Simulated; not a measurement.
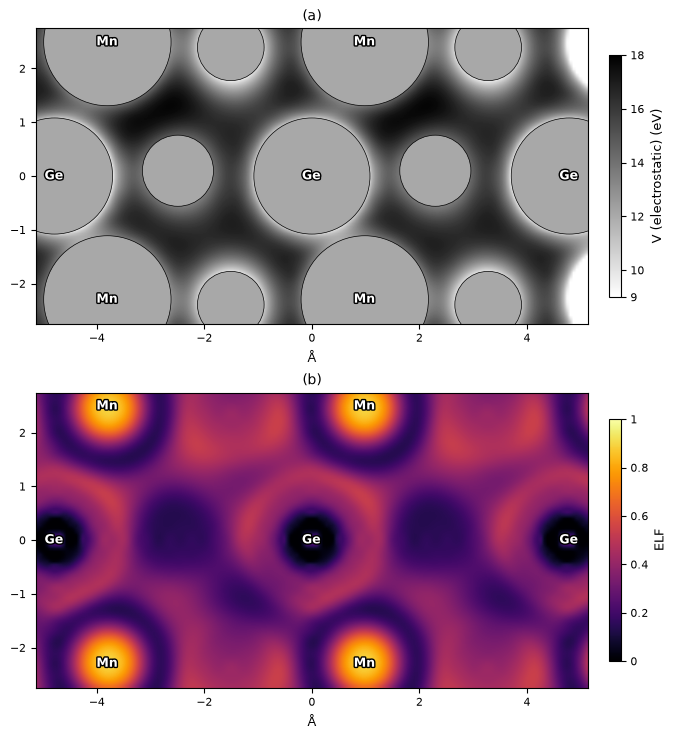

MnGe. (a) electrostatic potential (local pseudopotential plus Hartree) felt by an electron; (b) electron localisation function on the (100) plane of the conventional cell. Grey discs cover the atomic cores in the potential map.

Space group P2₁3; a cell that goes back to a database of computed crystals (as listed there, or changed since), not necessarily the ambient phase; computed pressure about −9 GPa in this cell; spin-polarised.

All numbers below come from an electronic-structure code, Kohn-Sham DFT of a periodic cell, PBEsol, built-in PAW.

In a PAW calculation such maps are meaningful between the atoms, not at the nuclei.

```
Ge Mn
1.0
     4.78718    0.00000    0.00000
     0.00000    4.78718    0.00000
     0.00000    0.00000    4.78718
Ge Mn
4 4
Direct
  0.15764 0.15764 0.15764
  0.65764 0.34236 0.84236
  0.84236 0.65764 0.34236
  0.34236 0.84236 0.65764
  0.86289 0.86289 0.86289
  0.36289 0.63711 0.13711
  0.13711 0.36289 0.63711
  0.63711 0.13711 0.36289
```

### Describe what can be read from this map.

- The plane passes through Ge and Mn nuclei.
- Atoms just off the plane (Ge, 0.9 Å away) can leave unmarked features too.
- Mn–Ge (2.50 Å): the ELF is about 0.40 at the midpoint.
- Mn–Ge (2.68 Å): the ELF is about 0.45 at the midpoint.
- The features right at Mn lie inside the PAW spheres, where the map follows smoothed inner orbitals and isn't to be read closely.
- Outside the cores the potential energy rises away from the atoms and is highest about 1.6 Å from the nearest atoms; its zero is arbitrary.

### Metal or insulator at this level of theory?

It is metallic or semimetallic at this level of theory: no gap opens.

Run time: the PBEsol single point behind this (8 atoms in its input) needed 23 s of wall time on 4 threads of Arm Neoverse V1, with a peak memory of 0.68 GiB. Command: `dft run input.yaml --threads 4 --pin off --max-ram 11264MiB --backend cpu --events-out ev --progress --plain --runs-dir out`. The host was shared, and the program was a development build.
